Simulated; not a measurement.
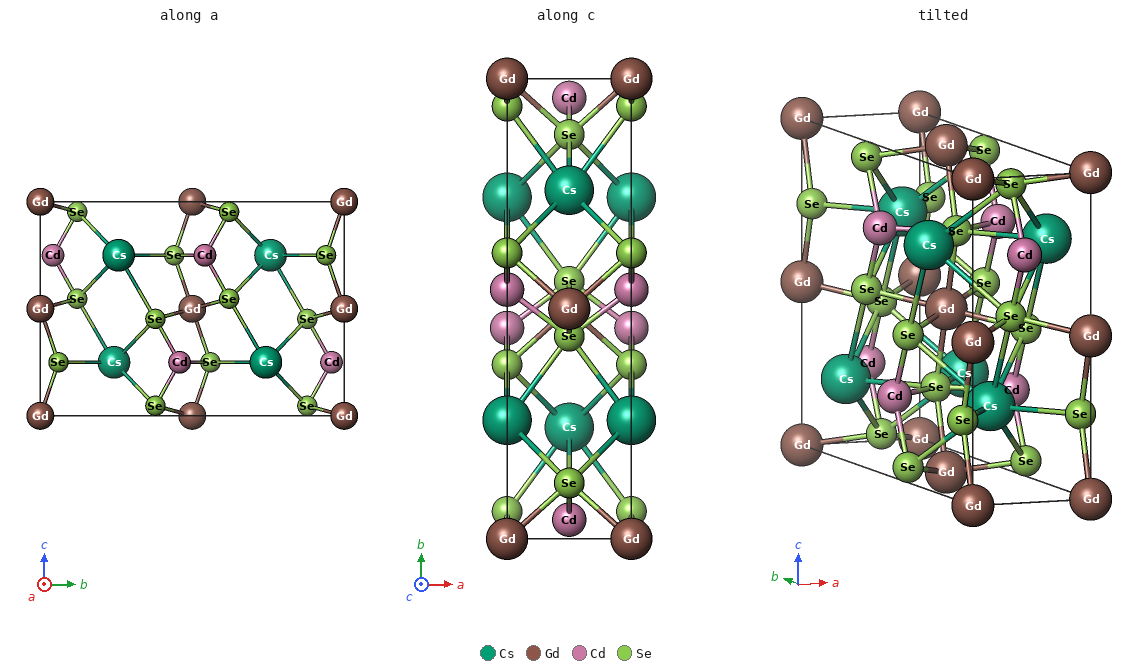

Ball-and-stick model, viewed along the a axis, along the c axis and slightly off an axis. The parallelepiped is the conventional unit cell.

**Determine the stoichiometry.**

CsGdCdSe₃. The cell holds 4 Cs, 4 Gd, 4 Cd, 12 Se, counting shared atoms by their share.

**What are the crystal system and the lattice centring?**

Base-centred orthorhombic.

**Describe the connectivity.**

With all bonds counted the structure is a three-dimensional framework. Leaving out the bonds to Cs, what remains is GdCdSe3 layers parallel to (010).

The initial geometry was a structure based on an entry of the Crystallography Open Database, with elements exchanged, so it need not be a known form of the compound. Earlier steps of the study, as a rule a relaxation of our own, may have changed the cell and positions, so they can lie some per cent off the listed ones. The program was used for an electronic-structure calculation on it.

Cost: the PBE single point behind this (12 atoms in its input) took 29 s of wall time on 8 threads of Arm Neoverse V1, with a peak memory of 2.7 GiB. The host was shared, so the time is rough. The program was a development build.
